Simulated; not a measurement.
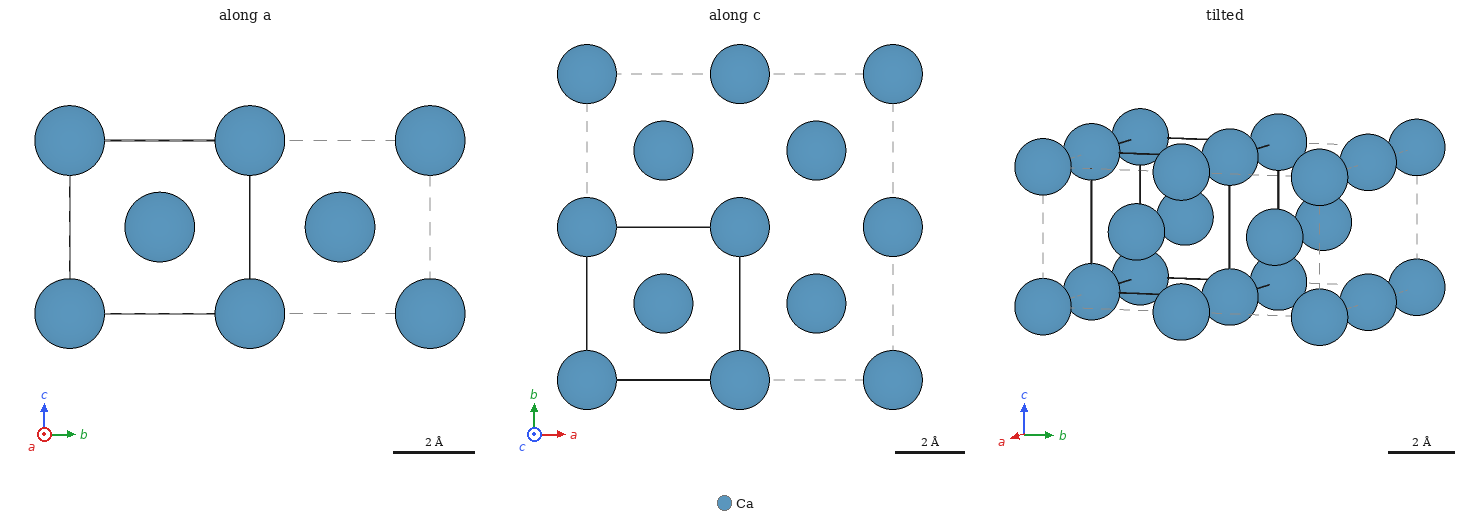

A spheres-only rendering, viewed along the a axis, along the c axis and slightly off an axis. The structure is repeated 2×2×1 times; solid lines mark one conventional unit cell. Cell: a = 4.480 Å, b = 4.480 Å, c = 4.301 Å, α = 90.00°, β = 90.00°, γ = 90.00°.

The element is calcium. Space group I4/mmm (No. 139), lattice body-centred tetragonal. The cell holds two atoms.

Provenance: a measured structure from the Crystallography Open Database. The cell was then strained or its atoms displaced on purpose. The program was used for an electronic-structure calculation on it.

Run time: the r2SCAN single point behind this needed 23 s on one thread of Arm Neoverse V1, with a peak memory of 0.53 GiB. The host was shared with other jobs. The program was a development build.
